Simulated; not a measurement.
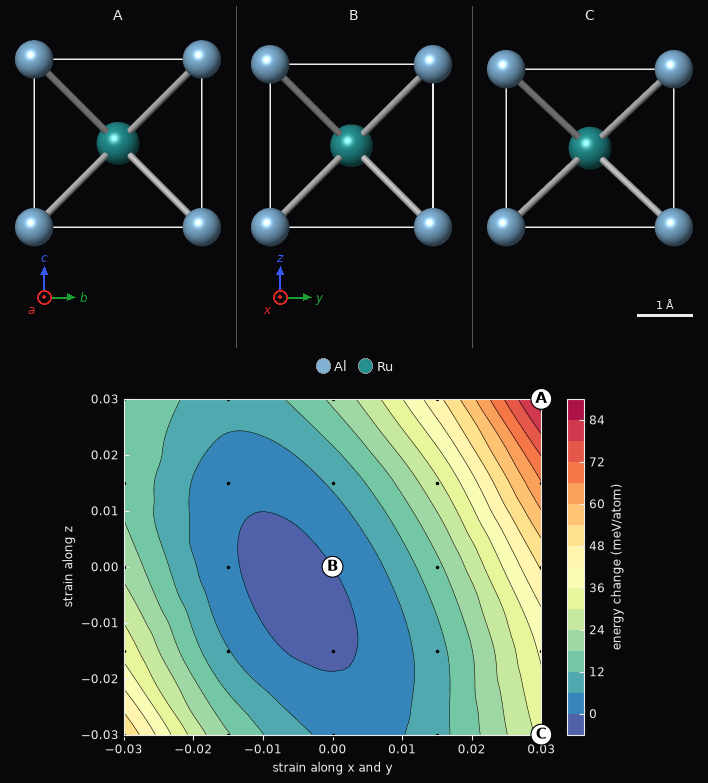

A scan of solid AlRu (Pm-3m): the cell is strained equally along x and y and separately along z, with the atoms kept at their fractional coordinates. x, y and z are the Cartesian axes of the input. The map is interpolated between the computed points (dots). The lettered frames are marked on it. The picture is a ball-and-stick view of the cell of the calculation, seen along the a axis.

Level of theory: DFT PBEsol, scalar-relativistic, plane waves, PAW. (plane-wave cutoff 420 eV; k-point mesh 16 × 16 × 16; occupations gaussian; smearing width 0.15 eV; no spin polarisation). Energies (free energies at the smearing named) are counted from the cell as listed in its source, which wasn't relaxed.

**What does the map show?**

In pairs of (strain along x and y; strain along z): the lowest computed point lies at (0.000, −0.015) (−1.0 meV/atom), the highest at (0.030, 0.030) (87.6 meV/atom). The valley is tilted: raising the in-plane strain is made harder by raising the strain along z. Over the ranges scanned the energy rises more along the first axis, the in-plane strain. The pressure runs from −18.1 GPa at (0.030, 0.030) to 19.7 GPa at (−0.030, −0.030). The frames lie at A (0.030, 0.030): 87.6 meV/atom, B (0.000, 0.000): 0.0 meV/atom, C (0.030, −0.030): 31.5 meV/atom.

Timing: 25 of the runs behind this (PBEsol single point; inputs of 2 atoms) needed 3.1 to 21 s of wall time each (median 15 s), on one thread of Intel Xeon at 2.5 GHz (Skylake/Cascade Lake) or Intel Xeon at 2.7 GHz. Launch command: `dft run input.yaml --threads 1 --pin off --max-ram 2560MiB --backend cpu --events-out ev --progress --plain --runs-dir out`. The hosts were shared with other jobs. The program was a development build.
